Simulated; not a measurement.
# Single-point calculation of Sn31MoO32 (part 2 of 2)

Sn31MoO32 (defect cell, 64 atoms in the cell); DFT PBE, scalar-relativistic, plane waves, PAW, spin-polarised; cutoff 420 eV, 1×1×1 k-mesh, Gaussian smearing of 0.05 eV, collinear spins. The structure derives from an entry of the Crystallography Open Database.

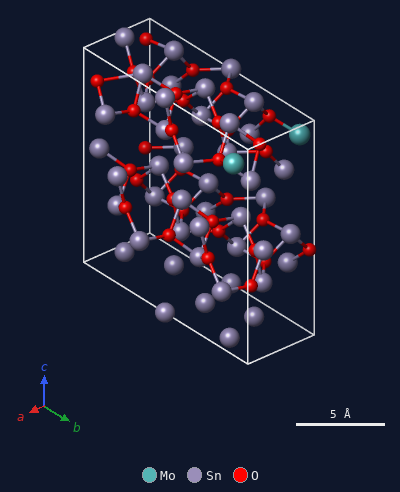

**Figure 1.** The input geometry (ball-and-stick view of the cell of the calculation, seen slightly off an axis).

Output, continued:
```
--- Forces (eV/Å), atoms counted from 1 ---
  atom   1  Mo    -0.01361851    -0.00760254     0.00304944
  atom   2  Sn     0.00857894    -0.00124316     0.00566662
  atom   3  Sn    -0.00157246    -0.00067627     0.00135137
  atom   4  Sn     0.00267589     0.00118192     0.00763567
  atom   5  Sn    -0.00644256     0.00745759     0.00139259
  atom   6  Sn     0.00575640    -0.00798090     0.00971407
  atom   7  Sn     0.00550793     0.00450103    -0.00258481
  atom   8  Sn    -0.00209128     0.00022157     0.00382081
  atom   9  Sn    -0.00199814     0.00034154    -0.00555953
  atom  10  Sn    -0.00156062     0.00427637    -0.01424284
  atom  11  Sn    -0.00309754    -0.00074134     0.00081832
  atom  12  Sn     0.00030286     0.00333641    -0.00843423
  atom  13  Sn     0.00006802    -0.00994859    -0.01078300
  atom  14  Sn    -0.00350668     0.00355488    -0.00560183
  atom  15  Sn    -0.00052733     0.00682795    -0.00956614
  atom  16  Sn    -0.00056963    -0.00668093    -0.00174712
  atom  17  Sn     0.00074051     0.00064685     0.00366127
  atom  18  Sn    -0.00305095    -0.00066823    -0.00614331
  atom  19  Sn    -0.00105202    -0.00062123    -0.00418694
  atom  20  Sn    -0.00241595     0.00415284    -0.00596539
  atom  21  Sn    -0.00269291    -0.00534891     0.00256409
  atom  22  Sn     0.00305845     0.00762914    -0.01367498
  atom  23  Sn    -0.00364785    -0.00101432    -0.01315157
  atom  24  Sn    -0.00256959    -0.00768115    -0.00526089
  atom  25  Sn     0.00326507     0.00753909    -0.00012711
  atom  26  Sn     0.00520556    -0.00507501    -0.00243304
  atom  27  Sn    -0.00178566     0.00483499     0.00714647
  atom  28  Sn     0.00004167    -0.00263495     0.00583516
  atom  29  Sn     0.01136793    -0.00157315     0.01568949
  atom  30  Sn    -0.00587855     0.00146799     0.00200116
  atom  31  Sn     0.00306071     0.00229002     0.01320669
  atom  32  Sn     0.00892352    -0.00389647     0.00719726
  atom  33  O     -0.00307181     0.00032310     0.00573039
  atom  34  O      0.00208504     0.01249719     0.00896962
  atom  35  O     -0.00249189    -0.00309718     0.00757596
  atom  36  O      0.00227678    -0.00872977     0.00798260
  atom  37  O      0.00027323     0.00623185     0.00283338
  atom  38  O      0.00006235    -0.00690660     0.00989716
  atom  39  O      0.00254378    -0.00098459     0.00914277
  atom  40  O     -0.00148039    -0.00019476    -0.00064623
  atom  41  O     -0.00444861     0.00078128    -0.00408949
  atom  42  O     -0.00278424     0.00367044     0.00258020
  atom  43  O     -0.00359397     0.00031151    -0.01369997
  atom  44  O     -0.00091956    -0.01248278    -0.00403529
  atom  45  O     -0.00608484     0.00840163    -0.01040964
  atom  46  O      0.00404701     0.00156614    -0.00474168
  atom  47  O     -0.00434946    -0.00484649     0.00061938
  atom  48  O      0.00712399     0.01085869    -0.01316300
  atom  49  O      0.00317640     0.00818044     0.00769604
  atom  50  O      0.00296412     0.01304764     0.00845450
  atom  51  O      0.00205091    -0.00167412    -0.00071819
  atom  52  O     -0.00061050    -0.00151764     0.00453370
  atom  53  O      0.00251058     0.00625664     0.00112416
  atom  54  O     -0.00105196    -0.00669985     0.00891612
  atom  55  O     -0.00045171    -0.01576885     0.01219134
  atom  56  O      0.00080397    -0.00075088     0.00702882
  atom  57  O      0.00862756    -0.00980925     0.00227803
  atom  58  O      0.00041503     0.00341745    -0.00442872
  atom  59  O      0.00458117    -0.00001888     0.00023432
  atom  60  O     -0.00135914    -0.00022041    -0.00313819
  atom  61  O      0.01253816    -0.00567874    -0.01718262
  atom  62  O     -0.00677918     0.00529695    -0.00547192
  atom  63  O     -0.00699137    -0.00624669    -0.00253972
  atom  64  O     -0.01009815     0.00790730    -0.00482672
  max |Σ_I F_I| component: 1.51e-5 eV/Å
--- Band table (eV) ---
  k-point 0 ↑: bands = ["-53.2966", "-27.5906", "-27.5513", "-27.5053", "-13.8550", "-13.7872", "-13.7612", "-13.7581", "-13.7555", "-13.7546", ... 176 levels left out ..., "-9.5387", "-9.5251", "-9.5185", "-9.5028", "-9.4418", "-0.7998", "-0.5872", "-0.3790", "-0.2741", "-0.1864", "-0.1236", "-0.1105", "-0.0714", "-0.0355", "0.0294", "0.1074", "0.1210", "0.1890", "0.2883", "0.3540", "0.3849", "0.4298", "0.4599", "0.4739", "0.4983", "0.6511", "1.0463", "1.3601", "1.4511",
      "1.4629", "1.5516", "1.5975", "1.6226", "1.7545", "1.9621", "2.2351", "2.3482", "2.3737", "2.4215", "2.4561", "2.4879", "2.5902", "2.6194", "2.6722", "2.6876", "2.7189", "2.8002", "2.8092", "2.8828", "3.0481", "3.1156", "3.1626", "3.2071", "3.2246", "3.2560", "3.2852", "3.3264", "3.3452", "3.3801", "3.4202", "3.5416", "3.6171", "3.6356", "3.8240", "3.8896", "3.9692", "3.9899", "4.0184", "4.0354",
      "4.0651", "4.1201", "4.1317", "4.1808", "4.2106", "4.2635", "4.2958", "4.3326", "4.3690", "4.4480", "4.4545", "4.4699", "4.5026", "4.5577", "4.5869", "4.6404", "4.6876", "4.7245", "4.7453", "4.7512", "4.7876", "4.8369", "4.8744", "4.9456", "4.9902", "5.0506", "5.0827", "5.1244", "5.1518", "5.1808", "5.2192", "5.2495", "5.2528", "5.2913", "5.3324", "5.3549", "5.3749", "5.3913", "5.4261", "5.6351",
      "5.7238", "5.8056", "5.8408", "5.9199", "5.9292", "6.0067", "6.0417", "6.1321", "6.1699", "6.2087", "6.2663", "6.3204", "6.3476", "6.4351", "6.4513", "6.5242", "6.7500", "6.8481", "6.8914", "6.9083", "6.9459", "6.9883", "7.2823", "7.5617", "7.9430", "8.1810", "8.6021", "9.0591", "9.3851", "9.4944", "9.6811", "9.7719", "9.8132", "9.8796", "9.9396", "10.0026", "10.0611", "10.0937", "10.1608", "10.2233",
      "10.2355", "10.2559", "10.2873", "10.3435", "10.3578", "10.3884", "10.4860", "10.5745", "10.6224", "10.7651", "10.8071", "10.8518", "10.9480", "10.9744", "10.9844", "11.1020", "11.2256", "11.3909", "11.4240", "11.5276", "11.5514", "11.6789", "11.7967", "11.9154", "11.9492", "12.0203", "12.0961", "12.1097", "12.1487", "12.2098", "12.3536", "12.3796", "12.4516", "12.4771", "12.5181", "12.5433", "12.6773", "12.7498", "12.8022", "12.8618",
      "12.9831", "13.0648", "13.0757", "13.0886", "13.2040", "13.2277", "13.2736", "13.3325", "13.3670", "13.4052", "13.5302"]
  k-point 0 ↓: bands = ["-51.4925", "-25.7428", "-25.6221", "-25.2915", "-13.8504", "-13.7823", "-13.7604", "-13.7567", "-13.7539", "-13.7509", ... 176 levels left out ..., "-9.5260", "-9.5193", "-9.5161", "-9.4996", "-9.4285", "-0.7885", "-0.5652", "-0.3428", "-0.2231", "-0.1641", "-0.1169", "-0.0947", "-0.0651", "-0.0174", "0.0552", "0.1115", "0.1239", "0.2107", "0.3164", "0.3659", "0.4025", "0.4469", "0.4660", "0.4821", "0.5237", "0.6646", "1.0861", "1.3946", "1.4548",
      "1.4681", "1.5724", "1.6024", "1.6520", "1.7762", "1.9797", "2.2998", "2.3807", "2.4204", "2.4409", "2.4678", "2.5402", "2.6175", "2.6425", "2.6999", "2.7290", "2.7512", "2.8267", "2.9267", "2.9523", "3.1231", "3.1311", "3.1848", "3.2183", "3.2345", "3.2651", "3.3327", "3.3393", "3.3874", "3.4281", "3.4934", "3.6055", "3.6485", "3.6862", "3.8529", "3.9496", "3.9980", "4.0161", "4.0328", "4.0874",
      "4.0956", "4.1540", "4.1645", "4.2148", "4.2364", "4.2941", "4.3386", "4.3502", "4.4045", "4.4529", "4.4672", "4.4791", "4.5479", "4.5972", "4.6259", "4.6594", "4.7157", "4.7446", "4.7559", "4.7638", "4.8264", "4.8765", "4.9275", "4.9780", "5.0088", "5.0816", "5.1331", "5.1588", "5.1706", "5.2036", "5.2353", "5.2895", "5.2938", "5.3159", "5.3495", "5.3754", "5.3940", "5.4153", "5.4626", "5.6875",
      "5.7495", "5.8231", "5.8546", "5.9312", "5.9859", "6.0225", "6.0783", "6.1595", "6.1929", "6.2315", "6.3097", "6.3519", "6.3612", "6.4559", "6.4634", "6.5544", "6.7904", "6.8754", "6.9063", "6.9267", "6.9840", "7.0088", "7.3180", "8.8005", "9.0686", "9.4256", "9.5224", "9.6848", "9.7378", "9.8475", "9.8559", "9.8767", "9.9495", "10.0231", "10.0538", "10.1328", "10.1834", "10.2339", "10.2385", "10.2976",
      "10.3119", "10.3434", "10.3833", "10.4339", "10.4862", "10.5806", "10.6117", "10.6994", "10.7210", "10.8445", "10.8990", "10.9460", "10.9700", "11.0116", "11.1367", "11.1519", "11.2849", "11.4256", "11.5209", "11.5732", "11.6602", "11.7377", "11.8452", "11.9531", "12.0367", "12.0543", "12.1323", "12.1798", "12.2072", "12.2638", "12.3753", "12.4486", "12.4951", "12.5596", "12.5921", "12.6842", "12.7429", "12.8170", "12.8506", "12.9841",
      "13.0256", "13.1122", "13.1346", "13.1860", "13.2448", "13.2885", "13.3116", "13.3621", "13.4057", "13.5085", "13.6332"]
--- Löwdin populations: 64 sites ---
  site symbol       q [e]    m [muB]
     0     Mo     13.1673     3.2061
     1     Sn     13.1630     0.0079
     2     Sn     13.1663     0.0469
     3     Sn     13.1455     0.0145
     4     Sn     13.1554     0.0055
     5     Sn     13.1563     0.0098
     6     Sn     13.1646     0.0360
     7     Sn     13.1390     0.0193
     8     Sn     13.1460     0.0002
     9     Sn     13.1531     0.0022
    10     Sn     13.1475     0.0013
    11     Sn     13.1594     0.0042
    12     Sn     13.1605     0.0065
    13     Sn     13.1672     0.0038
    14     Sn     13.1650     0.0066
    15     Sn     13.1619     0.0196
    16     Sn     13.1481     0.0022
    17     Sn     13.1529     0.0038
    18     Sn     13.1636     0.0046
    19     Sn     13.1642     0.0043
    20     Sn     13.1485     0.0054
    21     Sn     13.1573     0.0028
    22     Sn     13.1373     0.0044
    23     Sn     13.1483     0.0019
    24     Sn     13.1519     0.0061
    25     Sn     13.1535     0.0046
    26     Sn     13.1523     0.0047
    27     Sn     13.1491     0.0048
    28     Sn     13.2016     0.1187
    29     Sn     13.1571     0.0057
    30     Sn     13.1970     0.0429
    31     Sn     13.1684     0.0126
    32      O      6.7699     0.0026
    33      O      6.7705     0.0011
    34      O      6.7732     0.0016
    35      O      6.7709     0.0011
    36      O      6.7768     0.0019
    37      O      6.7757     0.0013
    38      O      6.7748     0.0007
    39      O      6.7773     0.0011
    40      O      6.7765     0.0039
    41      O      6.7507     0.0286
    42      O      6.7607     0.0006
    43      O      6.7715     0.0103
    44      O      6.7694     0.0129
    45      O      6.7701     0.0017
    46      O      6.7775     0.0009
    47      O      6.7360     0.0755
    48      O      6.7730     0.0002
    49      O      6.7729     0.0021
    50      O      6.7746     0.0007
    51      O      6.7768     0.0039
    52      O      6.7750     0.0042
    53      O      6.7766     0.0032
    54      O      6.7726     0.0028
    55      O      6.7728     0.0028
    56      O      6.7795     0.0045
    57      O      6.7706     0.0128
    58      O      6.7735     0.0237
    59      O      6.7779     0.0030
    60      O      6.7453     0.0503
    61      O      6.7694     0.0076
    62      O      6.7719     0.0081
    63      O      6.7447     0.0543
  spilling = 0.003598 (of n_electrons = 640.000000)
--- Bader charges: 64 sites ---
  site symbol  charge [e]  shift [e]    m [muB]
     0     Mo      1.3448     0.0005     3.0383
     1     Sn      1.2644     0.0041     0.0073
     2     Sn      1.2472     0.0038     0.0494
     3     Sn      1.2902     0.0029     0.0125
     4     Sn      1.2575     0.0041     0.0066
     5     Sn      1.2550     0.0042     0.0081
     6     Sn      1.2569     0.0041     0.0294
     7     Sn      1.2810     0.0047     0.0169
     8     Sn      1.2709     0.0044     0.0002
     9     Sn      1.2694     0.0043     0.0073
    10     Sn      1.2712     0.0042     0.0011
    11     Sn      1.2577     0.0043     0.0040
    12     Sn      1.2604     0.0041     0.0092
    13     Sn      1.2560     0.0039     0.0036
    14     Sn      1.2583     0.0043     0.0058
    15     Sn      1.2566     0.0042     0.0182
    16     Sn      1.2652     0.0044     0.0047
    17     Sn      1.2660     0.0042     0.0035
    18     Sn      1.2586     0.0041     0.0051
    19     Sn      1.2580     0.0041     0.0049
    20     Sn      1.2707     0.0041     0.0052
    21     Sn      1.2675     0.0039     0.0043
    22     Sn      1.2782     0.0042     0.0067
    23     Sn      1.2692     0.0043     0.0031
    24     Sn      1.2706     0.0047     0.0051
    25     Sn      1.2652     0.0029     0.0064
    26     Sn      1.2644     0.0044     0.0038
    27     Sn      1.2594     0.0044     0.0044
    28     Sn      1.1770     0.0040     0.1261
    29     Sn      1.2621     0.0045     0.0045
    30     Sn      1.2121     0.0036     0.0398
    31     Sn      1.2488     0.0045     0.0130
    32      O     -1.2628     0.0035     0.0029
    33      O     -1.2635     0.0036     0.0021
    34      O     -1.2664     0.0036     0.0021
    35      O     -1.2650     0.0037     0.0018
    36      O     -1.2668     0.0047     0.0039
    37      O     -1.2656     0.0047     0.0015
    38      O     -1.2646     0.0047     0.0011
    39      O     -1.2671     0.0047     0.0016
    40      O     -1.2615     0.0049     0.0045
    41      O     -1.2660     0.0017     0.0717
    42      O     -1.2641     0.0032     0.0019
    43      O     -1.2643     0.0033     0.0109
    44      O     -1.2596     0.0036     0.0146
    45      O     -1.2616     0.0040     0.0032
    46      O     -1.2644     0.0048     0.0022
    47      O     -1.2298     0.0027     0.1166
    48      O     -1.2660     0.0038     0.0007
    49      O     -1.2660     0.0038     0.0022
    50      O     -1.2628     0.0046     0.0008
    51      O     -1.2645     0.0047     0.0043
    52      O     -1.2635     0.0046     0.0047
    53      O     -1.2650     0.0047     0.0031
    54      O     -1.2664     0.0038     0.0036
    55      O     -1.2659     0.0038     0.0029
    56      O     -1.2623     0.0046     0.0046
    57      O     -1.2558     0.0050     0.0187
    58      O     -1.2639     0.0047     0.0276
    59      O     -1.2666     0.0047     0.0041
    60      O     -1.2427     0.0038     0.0972
    61      O     -1.2647     0.0036     0.0092
    62      O     -1.2674     0.0042     0.0100
    63      O     -1.2544     0.0027     0.1002
  estimated error of the sums over rays = 4.3e-4 e
```

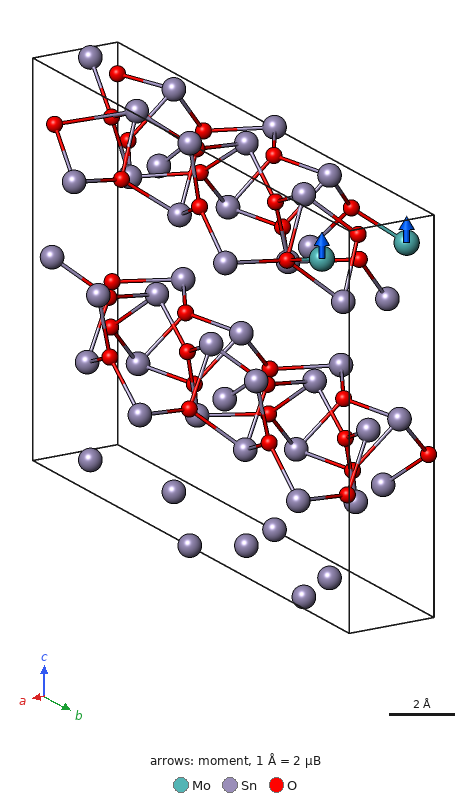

**Figure 2.** Magnetic moments of the sites as blue arrows (ball-and-stick view of the cell of the calculation, seen at an oblique angle); small moments hardly show. The run is collinear, so the axis drawn is arbitrary. Site moments: Mo1 (1.69 μB); O48 (0.06 μB). They are counted near the atoms and needn't add up to the moment of the cell. Atoms are counted from 1 in the order of the input.

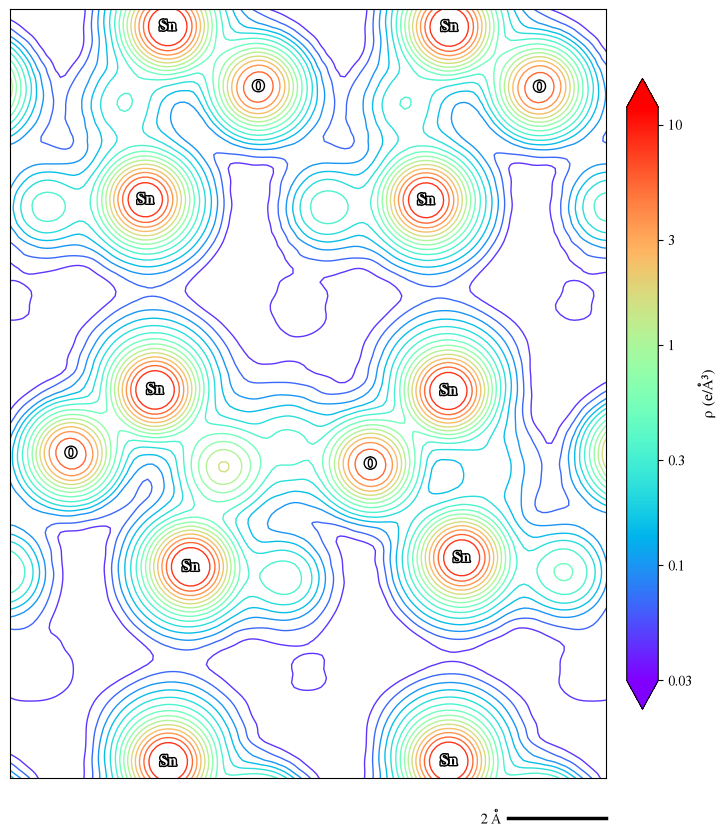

**Figure 3.** Valence electron density on the (101) plane of the calculation cell. The section cuts through Sn and O sites. Sn–O (2.15 Å): ρ at the midpoint is about 0.55 e/Å³. Sn–O (2.22 Å): ρ is about 0.48 e/Å³ halfway. Away from the nuclei the density in this plane falls to 0.02 e/Å³ at its lowest. In a PAW calculation such maps are meaningful between the atoms, not at the nuclei.

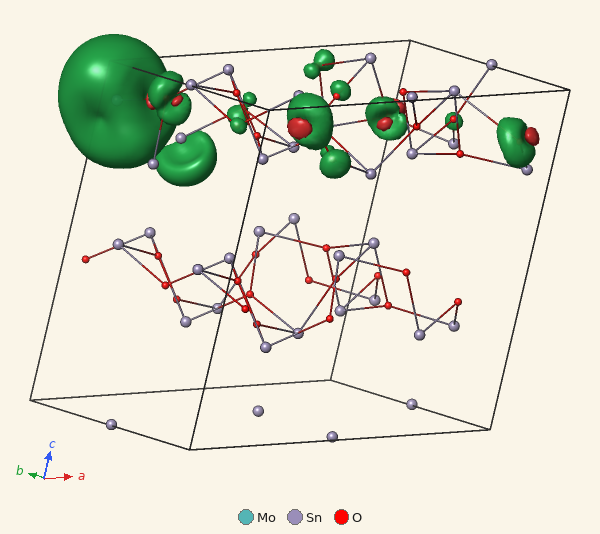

**Figure 4.** Isosurfaces of the spin density at +0.015 (green) and −0.015 e/Å³ (red), seen slightly off an axis. Sticks mark near contacts. The outline is the calculation cell. The spin density sits on Mo: +1.7 μB in one cell of 64 atoms: a single local moment. The cell of the calculation (64 atoms) carries 4.0 μB net.

Timing: the run behind this (64 atoms in its input) needed 3 min (wall time) on 8 threads of Arm Neoverse N1, with a peak memory of 2.9 GiB. Launch command: `dft run input.yaml --threads 8 --pin off --max-ram 16384MiB --backend cpu --events-out ev --progress --plain --runs-dir out`. The host was shared with other jobs. The program was a development build.
